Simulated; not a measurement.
Single-point calculation of Ti

Ti (slab, 5 atoms in the cell), computed with DFT PBE, scalar-relativistic, plane waves, PAW, no spin polarisation.

The structure derives from an entry of the Crystallography Open Database. It belongs to a series of runs on one base structure; here: repeats removed: 1. Figures and captions count atoms from 1; the log counts them from 0 in places.

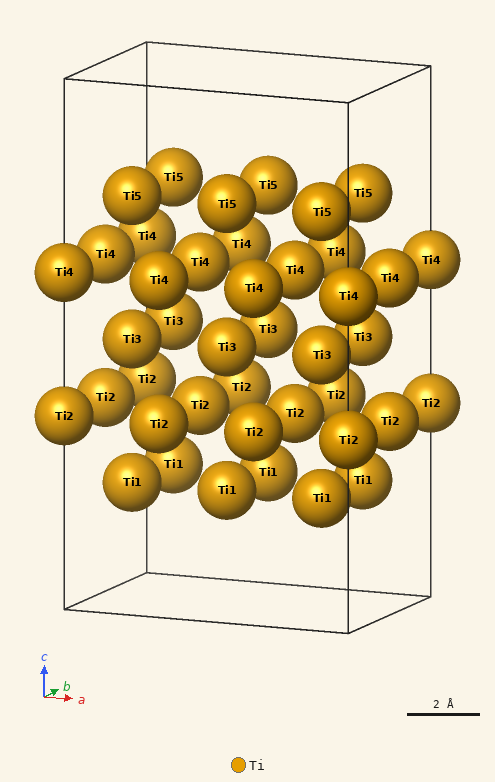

**Figure 1.** The structure (spheres-only view of the 3 × 2 repeat of the cell, with the vacuum cut short, seen slightly off an axis; atoms are numbered from 1 in the order of the input). An atom can appear more than once, as a periodic image.

## Input
```yaml
crystal:
  lattice:
    - [2.9076478655, 0.0, 0.0]
    - [0.0, 2.9076478655, 0.0]
    - [0.0, 0.0, 23.2240700919]
  atoms:
    - { symbol: Ti, position: [0.5, 0.5, 0.3229408097] }
    - { symbol: Ti, position: [0.0, 0.0, 0.4114704048] }
    - { symbol: Ti, position: [0.5, 0.5, 0.5] }
    - { symbol: Ti, position: [0.0, 0.0, 0.5885295952] }
    - { symbol: Ti, position: [0.5, 0.5, 0.6770591903] }
basis:
  ecutwfc: 420
kpoints:
  mp_grid: { grid: [12, 12, 1] }
hamiltonian:
  xc: pbe
scf:
  occupations: { method: gaussian, width: 0.1 }
output:
  forces: true
  stress: true
  eigenvalues: true
  write_density: true
  write_potential: true
  elf: true
  volumetric_format: npy
efield:
  axis: 3
  dipole_correction: true
  ramp_width: 0.04
```

Launch command:
```bash
dft run input.yaml --threads 1 --pin off --max-ram 2560MiB --backend cpu --events-out ev --progress --plain --runs-dir out
```

## Log
```
Engine: dft, x86_64-unknown-linux-gnu
Pseudopotentials: kind: paw
Pseudopotential: Ti, paw, valence charge 12, recommended cutoff 420 eV (normal), Ti.paw
Functional definition: PBE
  parameter kappa = 0.804
  parameter beta = 0.06672455060314922
  exchange = pbe_x(kappa = kappa, mu = beta*pi^2/3)
  correlation = pbe_c(beta = beta)
Crystal: 5 atoms, lattice volume = 196.346 Å³
Basis set: ecut = 420 eV, 3809 PW (Γ), exchange–correlation on 40×40×320 points (8 copies of the dense FFT grid, shifted against one another)
Bands: 36, of which v1, the nominal top of the filled ones, is band 30 counted from 1 (29 counted from 0)
Symmetry: 8 space group operations
k-points: 28 of 144
Non-local potential: Ti, projectors of the file, l = 0: 3, l = 1: 2, l = 2: 3, l = 3: 1
PAW form: soft (Blöchl's): semilocal exchange-correlation on the pseudo side does not see the compensation charge
PAW one-centre angular grid: Ti, 590 points (default); XC on 64 Gauss nodes
Initial density: superposition of atomic densities (neutral atoms: chi_scale 0, normalization atom), corrected by the library's trained network
Initial wavefunctions: pseudopotential atomic-orbital guess
Functional: x = pbe(κ = 0.804, μ = 0.2195149727645171), c = pbe(β = 0.06672455060314922)
SCF iter   1: F=—  HF=-12496.233695 eV  |F-HF|=—  |Δ(HF+E_count)|=         —  Δρ=5.92e-3  dr2=1.69e-1  ethr=1.77e-3  p=0.000 e·Å  D=1.57e-13 V/Å  ΔV_dip=-0.00 eV  dr2_dipole=2.17e-8  V_vac-E_F(+/−)=3.73/3.73 eV  ⟨swp⟩=8.2  Hψ=4605  notcnv=0
efield: sawtooth ramp at fractional position 0.9800 (placed from the atoms, in the widest stretch of the axis that holds none; the zero of the levels goes with the place), width 0.0400; the density the first Hamiltonian is built on has a dipole p = 0.000 e·Å; the dipole correction subtracts the counter field D = 1.57e-13 V/Å, which shifts the + side's vacuum level by -0.00 eV against the − side's; the planar-averaged density in the ramp window peaks in size at 1.1e-4 e/Å³
preconditioner: auto → LDOS  [metal: Δε(μ)=0.010 eV  Ē_g=2.160 eV  σ=0.100 eV  W_gap=0.06  n_scr=36 (ndim 8)  ℏωp=11.9 eV  f_vac=0.477  D(μ)=14.38/eV (n_scr^D=170)  β→1.0]
SCF iter   2: F=—  HF=-12496.225255 eV  |F-HF|=—  |Δ(HF+E_count)|=   8.44e-3  Δρ=1.61e-3  dr2=2.77e-3  ethr=2.82e-4  p=-0.000 e·Å  D=-2.83e-6 V/Å  ΔV_dip=0.00 eV  dr2_dipole=7.44e-7  V_vac-E_F(+/−)=3.90/3.90 eV  ⟨swp⟩=2.1  Hψ=1559  notcnv=0  defer=7
SCF iter   3: F=—  HF=-12496.226884 eV  |F-HF|=—  |Δ(HF+E_count)|=   1.63e-3  Δρ=1.02e-3  dr2=4.74e-3  ethr=4.62e-6  p=-0.000 e·Å  D=-4.13e-6 V/Å  ΔV_dip=0.00 eV  dr2_dipole=6.47e-8  V_vac-E_F(+/−)=3.93/3.93 eV  ⟨swp⟩=2.8  Hψ=1939  notcnv=0  defer=7
SCF iter   4: F=—  HF=-12496.226558 eV  |F-HF|=—  |Δ(HF+E_count)|=   3.26e-4  Δρ=2.64e-4  dr2=3.75e-4  ethr=4.62e-6  p=-0.000 e·Å  D=-2.72e-6 V/Å  ΔV_dip=0.00 eV  dr2_dipole=6.69e-9  V_vac-E_F(+/−)=3.96/3.96 eV  ⟨swp⟩=2.0  Hψ=1256  notcnv=0  defer=7
SCF iter   5: F=—  HF=-12496.226576 eV  |F-HF|=—  |Δ(HF+E_count)|=   1.80e-5  Δρ=9.73e-5  dr2=5.22e-5  ethr=6.25e-7  p=-0.000 e·Å  D=-2.31e-6 V/Å  ΔV_dip=0.00 eV  dr2_dipole=3.04e-11  V_vac-E_F(+/−)=3.96/3.96 eV  ⟨swp⟩=2.0  Hψ=1201  notcnv=0  defer=7
SCF iter   6: F=—  HF=-12496.226671 eV  |F-HF|=—  |Δ(HF+E_count)|=   9.50e-5  Δρ=7.51e-5  dr2=2.35e-5  ethr=8.71e-8  p=-0.000 e·Å  D=-1.62e-6 V/Å  ΔV_dip=0.00 eV  dr2_dipole=1.97e-10  V_vac-E_F(+/−)=3.97/3.97 eV  ⟨swp⟩=2.2  Hψ=1305  notcnv=0  defer=6
SCF iter   7: F=—  HF=-12496.226674 eV  |F-HF|=—  |Δ(HF+E_count)|=   3.18e-6  Δρ=1.72e-5  dr2=7.03e-7  ethr=3.92e-8  p=-0.000 e·Å  D=-1.20e-6 V/Å  ΔV_dip=0.00 eV  dr2_dipole=1.18e-10  V_vac-E_F(+/−)=3.97/3.97 eV  ⟨swp⟩=2.0  Hψ=1274  notcnv=0  defer=6
SCF iter   8: F=—  HF=-12496.226675 eV  |F-HF|=—  |Δ(HF+E_count)|=   1.02e-6  Δρ=8.88e-6  dr2=2.11e-7  ethr=1.67e-10  p=-0.000 e·Å  D=-6.76e-7 V/Å  ΔV_dip=0.00 eV  dr2_dipole=3.24e-11  V_vac-E_F(+/−)=3.98/3.98 eV  ⟨swp⟩=17.2  Hψ=8395  notcnv=0
SCF iter   9: F=-12496.226675 eV  HF=-12496.226675 eV  |F-HF|=4.88e-8  |Δ(HF+E_count)|=   1.65e-7  Δρ=3.44e-6  dr2=1.97e-8  ethr=1.67e-10  p=-0.000 e·Å  D=-4.55e-7 V/Å  ΔV_dip=0.00 eV  dr2_dipole=6.41e-13  V_vac-E_F(+/−)=3.98/3.98 eV  ⟨swp⟩=11.5  Hψ=6797  notcnv=0
SCF 1 converged in 9 iterations: F = -12496.226675 eV  dr2 = 1.97e-8
  greatest PAW one-centre occupation: 0.999 electrons in one spin orbital (limit 2), on the Ti atom at site 1 (counted from 0), in its partial waves of l = 0
```

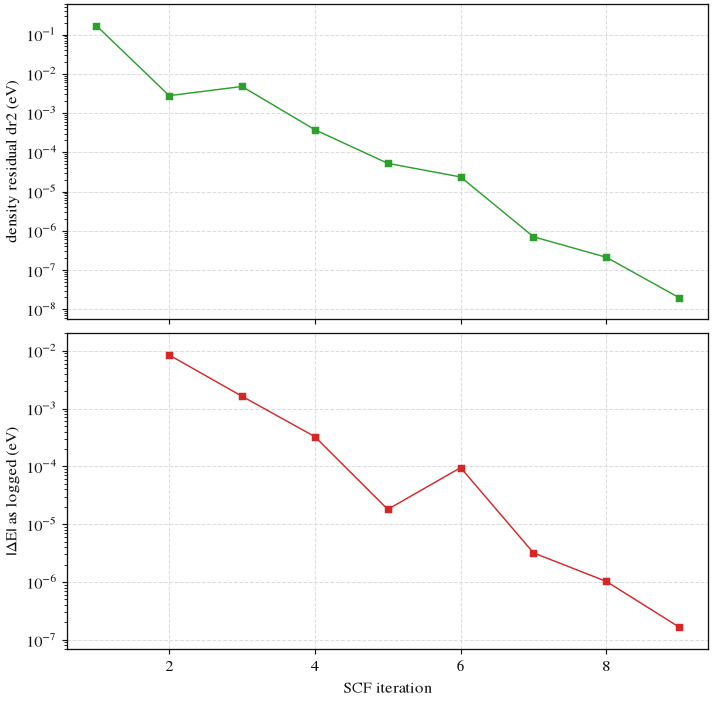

**Figure 2.** Convergence of the self-consistent field: density residual dr2 and size of the energy change against the SCF iteration. The residual falls almost steadily, with no more than small rises.

```
WARN: The output density's exchange-correlation potential varies sharply where the density is thin. Do not read a vacuum level from v_tot or v_xc, or from such a field of the output density. On a cell that repeats whose density bears no net charge and no dipole along the vacuum's axis use v_es (v_loc + v_h of the components); under efield.dipole_correction with no amplitude use v_es + v_field, which holds any external_charges[].barrier, or the levels of the report's work_function block, which leave it out; under a non-zero efield.amplitude the vacuum is tilted and has no level; on a cell that repeats and bears such a dipole with no correction it is tilted too, and efield.dipole_correction with no amplitude gives each side of its ramp a level where efield: is served; in a cell that repeats whose density bears a net charge (total_charge, or a fill off its count) it is curved and has none; of a slab under crystal.periodic whose density bears no net charge use v_es, which has a level on each side, short of where the two are joined; of another it falls or rises all the way out and has none; of a slab beside external_charges read slab_vacuum_level instead, which it has where they leave it neutral. The grid or the basis barely resolves most such structure, and the values can differ between equally converged runs; as a rule a tighter scf.convergence.dr2_threshold does not remove it. Where the density itself ripples (under the LDA too) a higher basis.ecutwfc lessens it. The files hold the spikes' plane waves up to the density's cutoff. Files: v_tot_of_output_density and the like, and their columns of v_z.tsv (output.write_potential); v_xc_of_output_density and the like, and their columns of v_comp_z.tsv (output.write_potential_components). Measured: with its Gaussian average of σ = 0.25 Å subtracted twice, the exchange-correlation potential is over 0.1 eV at 468 of the grid points where the equally averaged density (valence and model cores) is under 1e-3 e/Å³, and 1.30 eV at the most among them, at an averaged density of 1.6e-7 e/Å³. See output.write_potential in the manual, Limitations
SCF converged after 9 iterations
Free energy (F): -12496.226675 eV
Harris-Foulkes:  -12496.226675 eV  (|F-HF|=4.88e-8)
Internal energy: -12496.153510 eV  (E = F + TS)
E sigma→0 (E₀):  -12496.190092 eV
Entropy (-TS):   -0.073165 eV (-14.633 meV/atom)
Fermi energy:    3.797580 eV
Dipole field:    D = 0.000001 V/Å  (p = 0.000001 e·Å, saw-weighted, corrected)
Work function:   Φ+ = 3.9758 eV   Φ− = 3.9758 eV
Levels:          The Fermi level and band energies are counted from a zero that moves with the ramp; work functions are not
--- Per-component energies (eV) ---
  E_band       = -1354.690212
  E_kinetic    = 1356.478680
  E_local      = -51345.154312  (includes V_loc(G=0)·N_el)
  E_nonlocal   = 42.765585
  E_hartree    = 25025.559605
  E_xc         = -483.661883
  E_vxc        = -604.698987  (∫ρ·V_xc dr)
  E_paw        = -5238.413638  (= ΣΔE_a)
  E_vpaw       = -855.188992  (= ΣTr[D̂ρ^β])
  E_aug_tail   = 0.000543  (compensation charges beyond the density's cutoff)
  E_efield     = 0.000000  (sawtooth field / dipole correction)
  E_vefield    = 0.000000  (∫n·V_field dr)
  E_ewald      = 18146.271910
  E_smearing   = -0.073165  (= −TS)
  E_closure    = -0.000000  (closes the sum)
  Σ components = -12496.226675   (vs F -12496.226675, Δ=0.00e0)
--- Forces (eV/Å), atoms counted from 1 ---
  atom   1  Ti     0.00000000     0.00000000     0.70714548
  atom   2  Ti    -0.00000000     0.00000000    -0.84686921
  atom   3  Ti     0.00000000     0.00000000     0.00000106
  atom   4  Ti     0.00000000     0.00000000     0.84686911
  atom   5  Ti    -0.00000000     0.00000000    -0.70714680
  max |Σ_I F_I| component: 3.64e-7 eV/Å
--- Stress (GPa, compression-positive) ---
       -2.422257       0.000000      -0.000000
        0.000000      -2.422257       0.000000
       -0.000000       0.000000      -1.903433
  P = ⅓ Tr σ = -2.2493 GPa (-22.493 kbar)
--- Band table (eV; the first three rows and the last of 28) ---
  k-point 0: bands = ["-53.0595", "-53.0592", "-52.8358", "-52.8043", "-52.7020", "-29.4639", "-29.4499", "-29.1970", "-29.1068", "-29.1068", "-29.1051", "-29.1051", "-28.9892", "-28.9301", "-28.9301", "-28.8792", "-28.8792", "-28.7863", "-28.7540", "-28.7540", "-1.9050", "-1.0267", "0.0884", "1.0106", "1.2884", "2.2462", "2.6194", "3.2079", "3.7564", "3.8411", "3.8705", "4.4651", "4.8245", "4.8245", "5.1859", "5.1859"]
  k-point 1: bands = ["-53.0563", "-53.0561", "-52.8318", "-52.8020", "-52.7009", "-29.4577", "-29.4470", "-29.2096", "-29.1369", "-29.1166", "-29.1036", "-29.1021", "-29.0023", "-28.9394", "-28.9265", "-28.9067", "-28.8781", "-28.7814", "-28.7721", "-28.7546", "-1.7594", "-0.8900", "0.2149", "1.1309", "1.4015", "2.3153", "2.6773", "3.2476", "3.7577", "3.8616", "3.9015", "4.5001", "4.7647", "4.8601", "4.9981", "5.1786"]
  k-point 2: bands = ["-53.0477", "-53.0476", "-52.8207", "-52.7956", "-52.6982", "-29.4426", "-29.4404", "-29.2547", "-29.2117", "-29.1431", "-29.0948", "-29.0938", "-29.0480", "-28.9716", "-28.9598", "-28.9162", "-28.8750", "-28.8098", "-28.7818", "-28.7567", "-1.3382", "-0.5020", "0.5608", "1.4490", "1.7125", "2.4965", "2.8374", "3.3530", "3.7215", "3.8624", "3.9693", "4.6048", "4.6567", "4.6646", "4.9305", "4.9537"]
  k-point 27: bands = ["-52.9729", "-52.9729", "-52.7296", "-52.7294", "-52.6521", "-29.4451", "-29.4451", "-29.4353", "-29.4353", "-29.3171", "-29.3171", "-29.2660", "-29.2660", "-29.1666", "-29.1666", "-29.0097", "-29.0097", "-28.9675", "-28.9626", "-28.9360", "1.4712", "1.5072", "1.9773", "2.0697", "2.2906", "2.2906", "2.3717", "2.7954", "2.7954", "3.6141", "3.6141", "4.7555", "4.7555", "5.7385", "6.0683", "6.3586"]
```

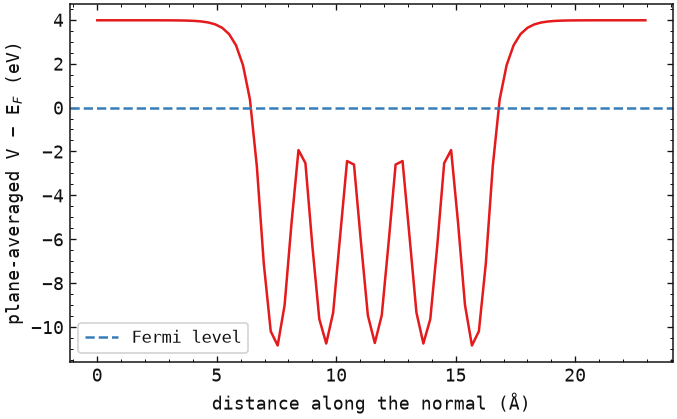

**Figure 3.** Plane average of the electrostatic potential energy of an electron across the cell, from the Fermi level. The vacuum level lies 3.98 eV above the Fermi level.

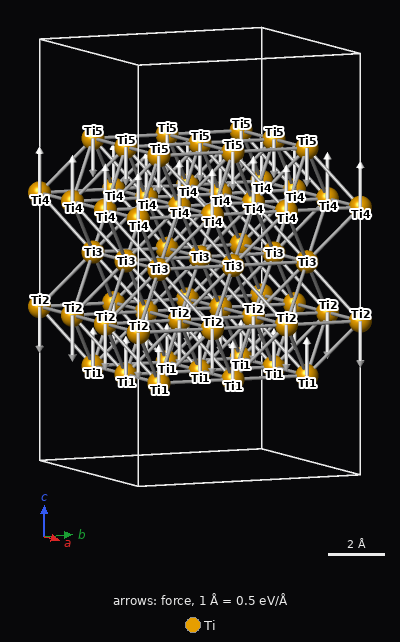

**Figure 4.** Forces on the atoms as white arrows (ball-and-stick view of the 3 × 3 repeat of the cell, with the vacuum cut short, seen slightly off an axis; atoms are numbered from 1 in the order of the input). The largest act on Ti2, Ti4 (0.85 eV/Å); Ti1, Ti5 (0.71 eV/Å). The geometry is not a stationary point of this energy.

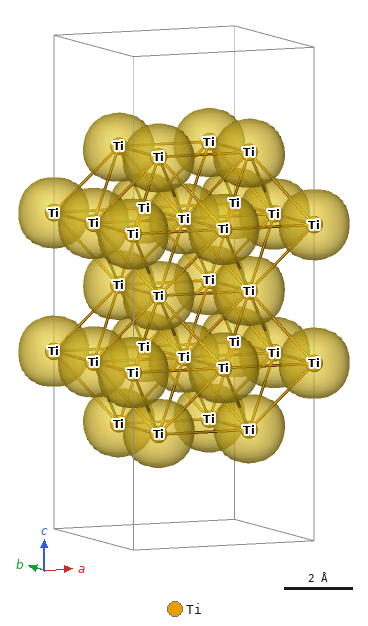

**Figure 5.** Isosurface of the valence electron density at 0.3 e/Å³ (yellow), seen slightly off an axis. Sticks mark near contacts. At this value the density breaks into separate islands; it holds about 80 % of the electrons treated as valence (semicore included). It is pinched off along the Ti–Ti (2.91 Å) contacts. On the grid the lowest density along these lines, outside the cores, is 0.18 e/Å³ (Ti–Ti, 2.91 Å). The fields are those of the smooth PAW valence density.

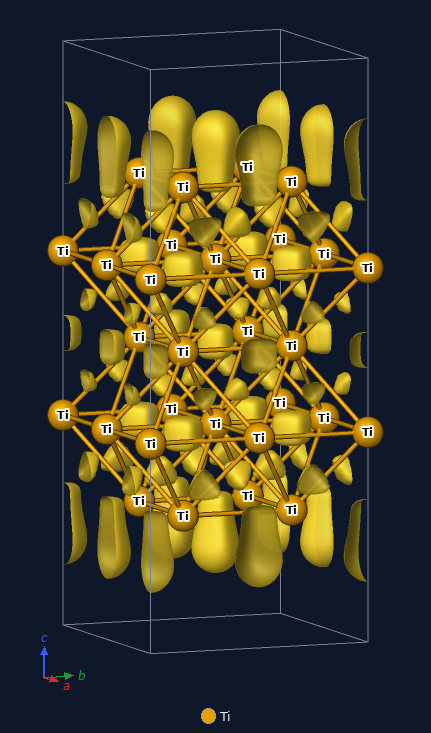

**Figure 6.** Isosurface of the electron localisation function at 0.6 (yellow), seen slightly off an axis. Core shells and regions of very low density are left out. Sticks mark near contacts. Values along some short contacts: Ti–Ti (2.91 Å): the ELF is about 0.25 at the midpoint; no shared electron pair.

## Results in brief

| quantity | value |
| --- | --- |
| outcome | converged |
| electrons treated | 60 |
| free energy | −12496.2267 eV |
| work function, top face | 3.98 eV |
| work function, bottom face | 3.98 eV |
| Fermi energy | 3.798 eV |
| gap on the k-point mesh | none (metallic) |
| work function (upper face) | 3.98 eV |
| largest force (length of the vector) | 0.847 eV/Å |
| hardware | 1 thread of AMD EPYC (Zen 3), 32 GiB of memory available, shared host |
| wall time | 42 s |
| peak memory | 0.48 GiB |

The program warns: the exchange-correlation potential is rough where the density is thin.
